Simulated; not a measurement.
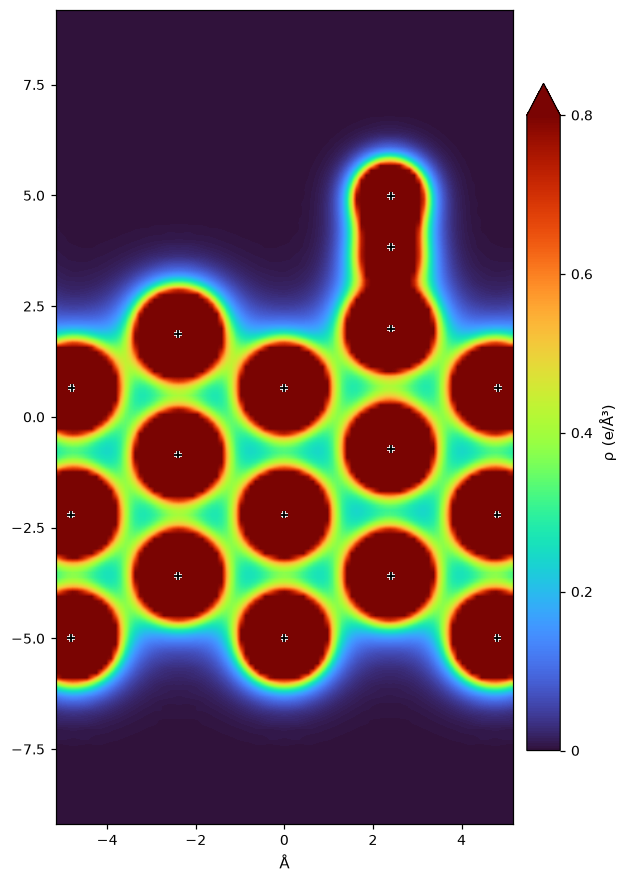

The valence pseudo-density on a plane through atoms (crosses mark nuclei in the plane).

All numbers below come from DFT PBE+D3(BJ), scalar-relativistic, plane waves, PAW.

Candidates:
A. Pt₂₄CO (slab), a = 5.56 Å, b = 7.86 Å, c = 27.09 Å, α = 90.00°, β = 90.00°, γ = 90.00°. Relaxed with some atoms or directions held in place (force components of up to 0.9 eV/Å remain).
B. Te₂Pt (slab), a = 4.03 Å, b = 4.03 Å, c = 62.01 Å, α = 90.00°, β = 90.00°, γ = 120.00°. 

**Which system is this?**

Candidate A: Pt₂₄CO on the (11̄0) plane of the calculation cell, a cut from vacuum to vacuum, which holds Pt, C and O. C–O (1.15 Å): ρ at the midpoint is about 3.9 e/Å³. Pt–C (1.84 Å): ρ is about 1.5 e/Å³ halfway.

Timing: of two timed runs behind this (inputs of 12 to 26 atoms), the shorter needed 44 s of wall time and the longer 2.3 min, on 8 threads of AMD EPYC 9R45 (Zen 5) or Intel Xeon at 2.7 GHz. The hosts were shared, and the program was a development build.
